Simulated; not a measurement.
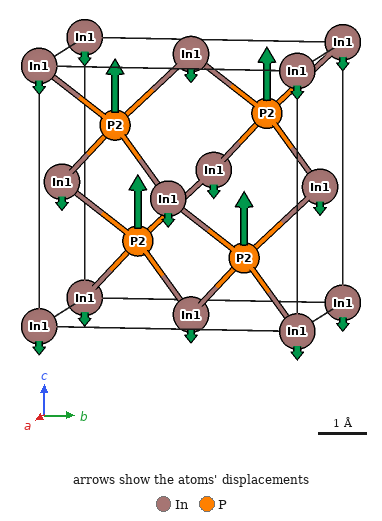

The lowest optical mode of a crystal of InP relaxed at 20 GPa, space group F-43m (No. 216), at the zone centre. Displacements are drawn as green arrows; their common scale and sign are arbitrary. The picture is a ball-and-stick view of the conventional cell (4 times the calculation's cell), seen slightly off an axis. Lengths and directions refer to the drawn axes.

Method: DFT PBEsol, scalar-relativistic, plane waves, PAW.

Input file:
```yaml
crystal:
  lattice:
    - [0.0, 2.7560525495, 2.7560525495]
    - [2.7560525495, 0.0, 2.7560525495]
    - [2.7560525495, 2.7560525495, 0.0]
  atoms:
    - { symbol: In, position: [0.0, 0.0, 0.0] }
    - { symbol: P, position: [0.75, 0.75, 0.75] }
basis:
  ecutwfc: 420
kpoints:
  mp_grid: { grid: [10, 10, 10] }
hamiltonian:
  xc: pbesol
scf:
  occupations: { method: fixed }
output:
  eigenvalues: true
phonons:
  method: dfpt
  dielectric: true
  rigid_motions: translations
  eigenvectors: true
```

Launched with:
```bash
dft run input.yaml --threads 1 --pin off --max-ram 3072MiB --backend cpu --events-out ev --progress --plain --runs-dir out
```

Frequencies are those without the non-analytic (LO–TO) term.

Is this crystal at a minimum with respect to the drawn distortion?

Yes: this softest mode has a real frequency, and so have all others here. That speaks for this wave vector alone: the rest of the zone isn't judged here. This is the T₂ mode (triply degenerate; one member of the set is drawn) at 11.4 THz, the only optical level, infrared- and Raman-active by symmetry. The P sublattice moves against the In sublattice, along c; the kinetic energy is shared as P 79 %, In 21 %. Its infrared intensity is 14 (D/Å)²/amu for the set.
